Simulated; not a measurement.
## Electronic structure of LiAl₄Ga₄N₈ (cell with a defect) in real space

Input

```
crystal:
  lattice:
    - [1.5861104019, -2.7472238026, 5.1427755772]
    - [1.5861104019, -2.7472238026, -5.1427755772]
    - [3.1722208039, 5.4944476051, 0.0]
  atoms:
    - { symbol: Al, position: [0.9996476939, 0.0003523061, 0.5] }
    - { symbol: Al, position: [0.4996476939, 0.5003523061, 0.5] }
    - { symbol: Al, position: [0.9996476939, 0.0003523061, 0.0] }
    - { symbol: Al, position: [0.4996476939, 0.5003523061, 0.0] }
    - { symbol: Ga, position: [0.9153021888, 0.4180311446, 0.3333333333] }
    - { symbol: Ga, position: [0.4153021888, 0.9180311446, 0.3333333333] }
    - { symbol: Ga, position: [0.9153021888, 0.4180311446, 0.8333333333] }
    - { symbol: Ga, position: [0.4153021888, 0.9180311446, 0.8333333333] }
    - { symbol: "N", position: [0.7224983811, 0.6108349522, 0.3333333333] }
    - { symbol: "N", position: [0.2224983811, 0.1108349522, 0.3333333333] }
    - { symbol: "N", position: [0.7224983811, 0.6108349522, 0.8333333333] }
    - { symbol: "N", position: [0.2224983811, 0.1108349522, 0.8333333333] }
    - { symbol: "N", position: [0.8140850745, 0.1859149255, 0.5] }
    - { symbol: "N", position: [0.3140850745, 0.6859149255, 0.5] }
    - { symbol: "N", position: [0.8140850745, 0.1859149255, 0.0] }
    - { symbol: "N", position: [0.3140850745, 0.6859149255, 0.0] }
    - { symbol: Li, position: [0.2306954863, 0.3700453945, 0.098154651], spin: 1.0 }
basis:
  ecutwfc: 420
  xc_grid: 2
kpoints:
  mp_grid: { grid: [2, 2, 2], shift: [0.5, 0.5, 0.5] }
hamiltonian:
  xc: pbe
scf:
  occupations: { method: gaussian, width: 0.02 }
output:
  forces: true
  stress: false
  eigenvalues: true
  populations: true
  write_density: true
  write_potential: true
  elf: true
  volumetric_format: npy
magnetization:
  spin_polarized: true
relax:
  adjacent_minimum: "off"
  f_tol: 0.02
  max_steps: 60
```

Command:

```sh
dft run input.yaml --threads 4 --pin off --max-ram 8192MiB --backend cpu --events-out ev --progress --plain --runs-dir out
```

The fields are those of the run's last geometry, not of the input's.

The program warned that a starting moment wasn't kept; spin-polarised, but the moments vanished.

Method: DFT PBE, scalar-relativistic, plane waves, PAW.

In a PAW calculation such maps are meaningful between the atoms, not at the nuclei.

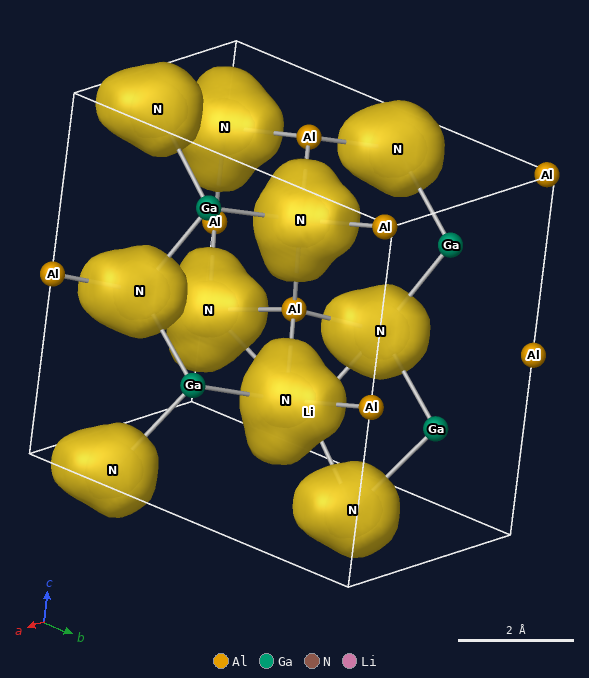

Figure 1. Isosurface of the electron localisation function at 0.75 (yellow), seen slightly off an axis. Only the valence region is drawn (cores and ρ < 0.01 e/Å³ removed). Sticks mark near contacts.

Q: Where are the electrons localised?

A: The surface consists of eight regions on N in which the atom's valence shell and bonds are merged, counted in one cell of 17 atoms. Any copies at cell faces, edges or corners count once. Along the contacts the grid gives the following. Al–N (1.86 Å): the ELF peaks at about 0.90 between the atoms (a shared but strongly polarised pair). Ga–N (1.90 Å): the ELF peaks at about 0.85 in the valence shell of N, 0.6 Å from its nucleus, and is about 0.50 at the midpoint.

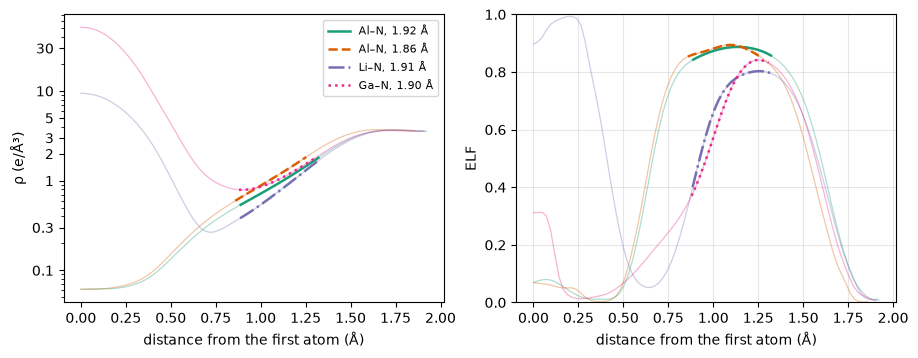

Figure 2. Valence charge density (pseudo) and electron localisation function along straight lines between neighbouring atoms. Thin, pale parts lie inside the atomic spheres.

Q: Compare the contacts.

A: Al–N (1.92 Å): the density is about 0.65 e/Å³ at the midpoint; the ELF peaks at about 0.90 between the atoms.
Al–N (1.86 Å): ρ at the midpoint is about 0.72 e/Å³; the ELF peaks at about 0.90 between the atoms: a polar covalent bond.
Li–N (1.91 Å): ρ at the midpoint is about 0.47 e/Å³; the ELF peaks at about 0.80 in the valence shell of N, 0.6 Å from its nucleus, and falls to about 0.05 next to Li (an ionic contact with no shared pair).
Ga–N (1.90 Å): ρ is about 0.81 e/Å³ halfway; the ELF peaks at about 0.85 in the valence shell of N, 0.6 Å from its nucleus, and is about 0.50 at the midpoint.

Run time: a run of the PBE relaxation behind this (17 atoms in its input) took 37 s (wall time) on 4 threads of Intel Xeon Platinum 8259CL (Skylake/Cascade Lake), with a peak memory of 0.69 GiB. The host was shared, and the program was a development build.
